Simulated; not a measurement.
Start from this file.

```
CELL_PARAMETERS angstrom
3.19626 0.00000 0.00000
0.00000 11.31336 0.00000
0.00000 0.00000 5.06161
ATOMIC_POSITIONS crystal
Mo 0.50000 0.59343 0.49901
Mo 0.00000 0.90657 0.99901
P 0.50000 0.93139 0.37970
P 0.00000 0.56861 0.87970
P 0.00000 0.70054 0.19629
P 0.50000 0.79946 0.69629
Mo 0.00000 0.09343 0.49901
Mo 0.50000 0.40657 0.99901
P 0.00000 0.43139 0.37970
P 0.50000 0.06861 0.87970
P 0.50000 0.20054 0.19629
P 0.00000 0.29946 0.69629
```

> What does this file describe?

This is MoP2. The structure has Cmc2_1 (No. 36) symmetry and a base-centred orthorhombic lattice. It has 12 atoms to the cell (4 Mo, 8 P). Each Mo atom is coordinated by seven P at 2.51 to 2.54 Å. P takes two kinds of site: 4a with four Mo and one P (2.51 to 2.52 Å to Mo, 2.19 Å to P); 4a with three Mo and one P (2.52 to 2.54 Å to Mo, 2.19 Å to P). Some metal-metal contacts may not be counted. The bonds build a three-dimensional framework.

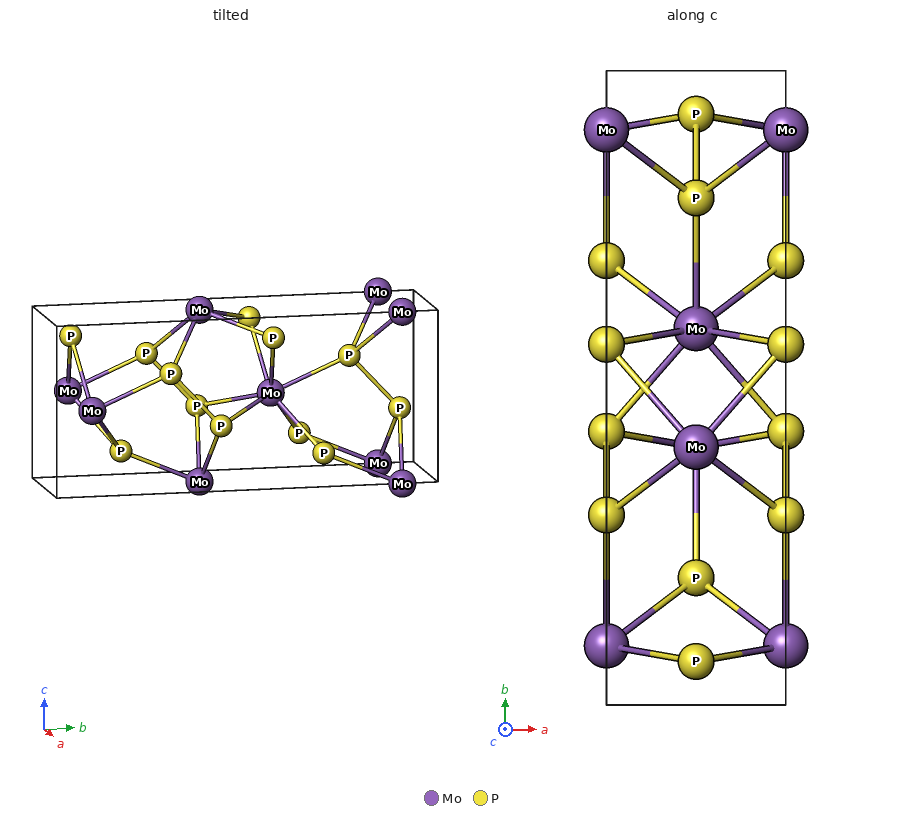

Ball-and-stick representation of a periodic structure, projected slightly off an axis and along the c axis. Lines trace the edges of the conventional unit cell. Colours: molybdenum purple, phosphorus yellow.

It goes back to a structure listed in the Materials Project. It was relaxed at fixed volume with the program, DFT PBE, scalar-relativistic, plane waves, PAW.

At this level of theory the cell isn't at rest (stretched, at -5 GPa), so its distances can differ from those at equilibrium, the more so the softer the solid.

The PBE fixed-volume relaxation behind this (6 atoms in its input) took 6.5 min of wall time on one thread of Intel Xeon at 2.7 GHz, with a peak memory of 0.75 GiB. Command: `dft run input.yaml --threads 1 --pin off --max-ram 2560MiB --backend cpu --events-out ev --progress --plain --runs-dir out`. The host was shared with other jobs. The program was a development build.
